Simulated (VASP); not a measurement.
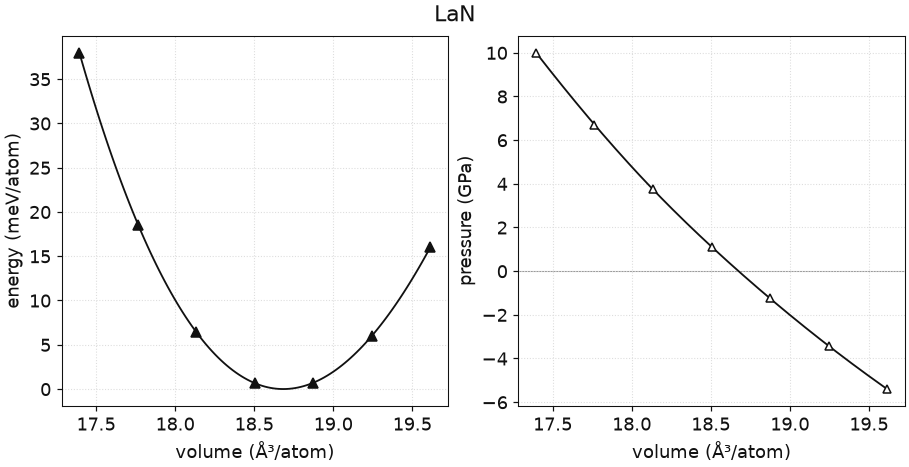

The picture above shows the energy and pressure against volume for LaN, space group Fm-3m (No. 225).

Structure:
```xyz
2
Lattice="0.0000 2.6450 2.6450 2.6450 0.0000 2.6450 2.6450 2.6450 0.0000" Properties=species:S:1:pos:R:3 pbc="T T T"
La    0.0000    0.0000    0.0000
N     2.6450    2.6450    2.6450
```

Calculation (VASP 6.6.1): plane-wave DFT, no spin polarisation; energies at scaled volumes of the given cell, shape and fractions fixed, counted from the fit's minimum, third-order Birch-Murnaghan fit. Level: PBE.

```tsv
setting	value
k mesh	9×9×9
occupations	Fermi–Dirac
smearing width	0.05 eV
potentials	VASP PAW PBE potentials, recommended
wave cutoff	520 eV
```

> Give the fitted equation-of-state parameters.

A third-order Birch–Murnaghan fit gives V0 = 18.68 Å³/atom, B0 = 121 GPa and B′ = 4.2.

> What does the pressure do across the range?

It falls from 10.01 GPa at volume 17.39 Å³/atom to −5.40 GPa at 19.61 Å³/atom, and changes sign near 18.68 Å³/atom.

The computed values:

```csv
volume (Å³/atom),energy (meV/atom),pressure (GPa)
17.39,38.00,10.01
17.76,18.58,6.71
18.13,6.41,3.74
18.50,0.69,1.12
18.87,0.72,-1.25
19.24,5.99,-3.42
19.61,16.08,-5.40
```

Wall-clock times with 2 atoms in the input: PBE single point, 24 s; PBE equation of state (7 runs), 20 s to 2.9 min each. They ran on one MPI rank of Intel Xeon Platinum 8488C (Sapphire Rapids). Launch command: `mpirun -np 1 vasp_std > vasp.out`. Each time covers all that its run computed. The hosts were shared with other jobs.
